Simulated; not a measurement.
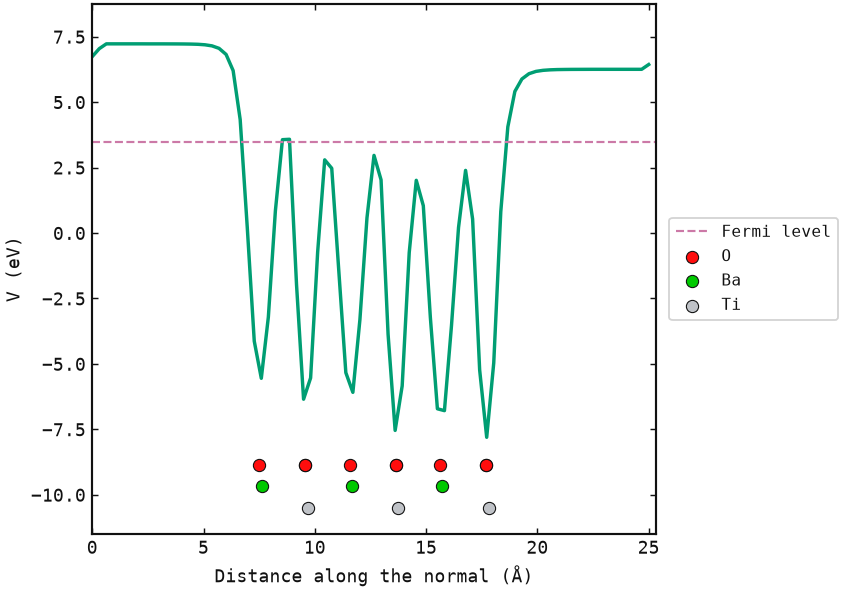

Plane-averaged electrostatic potential energy of an electron across the slab; circles at the bottom mark the heights of the atoms.

The material is a (101) slab cut from BaTiO₃ (R3m), ended by TiO₂ above and BaO below, 15 atoms in the cell.

Method: DFT PBE, scalar-relativistic, plane waves, PAW, no spin polarisation, 7×7×1 k mesh.

> What is the work function?

The work function is 2.78 eV at the right face and 3.76 eV at the left.

> Do the two faces differ, and what does that say about the slab's dipole?

The vacuum level is 0.97 eV higher at the left than at the right, so the slab carries a dipole along its normal; the ramp in the vacuum, at or near the edge of the plot, is the dipole correction that keeps each side flat.

The atoms aren't at rest in this cell (largest force 3.5 eV/Å), so the relaxed material can differ.

The PBE single point behind this (15 atoms in its input) took 33 s of wall time on 2 threads of Arm Neoverse V1, with a peak memory of 0.75 GiB. The host was shared, and the program was a development build.
